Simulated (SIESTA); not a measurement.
System: Ir (space group P6_3/mmc).

Calculation (SIESTA 5.4.2): DFT in numerical atomic orbitals with pseudopotentials, no spin polarisation; energies at scaled volumes of the given cell, shape and fractions fixed, counted from the fit's minimum, third-order Birch-Murnaghan fit. All runs: no spin polarisation.

- k mesh: 11×11×6
- occupations: Fermi–Dirac
- smearing width: 0.05 eV
- potentials: PseudoDojo 0.4 standard, converted to PSML, two zetas on semicore shells

Predict the energy against volume, with one curve for each functional. The cases: PBEsol; LDA.

The fitted equilibrium volumes, smallest first, are LDA 14.057, PBEsol 14.275 Å³/atom. The fitted bulk moduli, smallest first, are PBEsol 377.5, LDA 393.2 GPa.

PBEsol:
```json
{"volume (Å³/atom)": "13.75", "energy (meV/atom)": "25"}
{"volume (Å³/atom)": "14.04", "energy (meV/atom)": "5"}
{"volume (Å³/atom)": "14.33", "energy (meV/atom)": "0"}
{"volume (Å³/atom)": "14.63", "energy (meV/atom)": "10"}
{"volume (Å³/atom)": "14.92", "energy (meV/atom)": "31"}
{"volume (Å³/atom)": "15.21", "energy (meV/atom)": "64"}
{"volume (Å³/atom)": "15.50", "energy (meV/atom)": "105"}
```

LDA:
```json
{"volume (Å³/atom)": "13.75", "energy (meV/atom)": "9"}
{"volume (Å³/atom)": "14.04", "energy (meV/atom)": "0"}
{"volume (Å³/atom)": "14.33", "energy (meV/atom)": "6"}
{"volume (Å³/atom)": "14.63", "energy (meV/atom)": "26"}
{"volume (Å³/atom)": "14.92", "energy (meV/atom)": "57"}
{"volume (Å³/atom)": "15.21", "energy (meV/atom)": "99"}
{"volume (Å³/atom)": "15.50", "energy (meV/atom)": "150"}
```

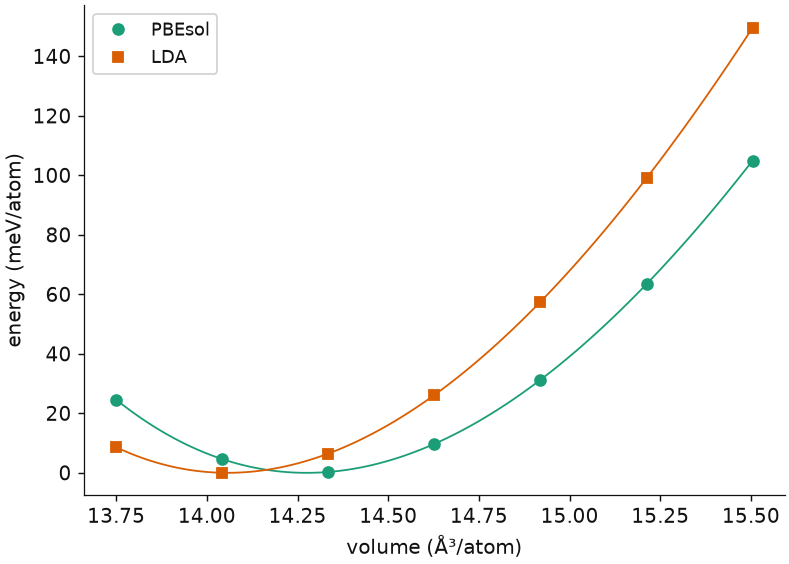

Note: mulliken charges mean little with such far-reaching orbitals; potentials made for another functional (PBEsol); short basis over semicore shells; valence orbitals made in semicore potential; the atomic fractions, and in a volume scan the shape, are frozen while scaling, which makes layered, chain and framework solids too stiff.

Wall times with 2 atoms in the input: LDA single point (7 runs), 35 to 47 s each; PBEsol single point (7 runs), 55 to 70 s each; LDA equation of state, 5 min; PBEsol equation of state, 7.2 min. They ran on one thread of Arm Neoverse V1 or Intel Xeon Platinum 8259CL (Skylake/Cascade Lake). The times give a sense of scale, and aren't a controlled comparison. The hosts were shared with other jobs, which can slow a run.
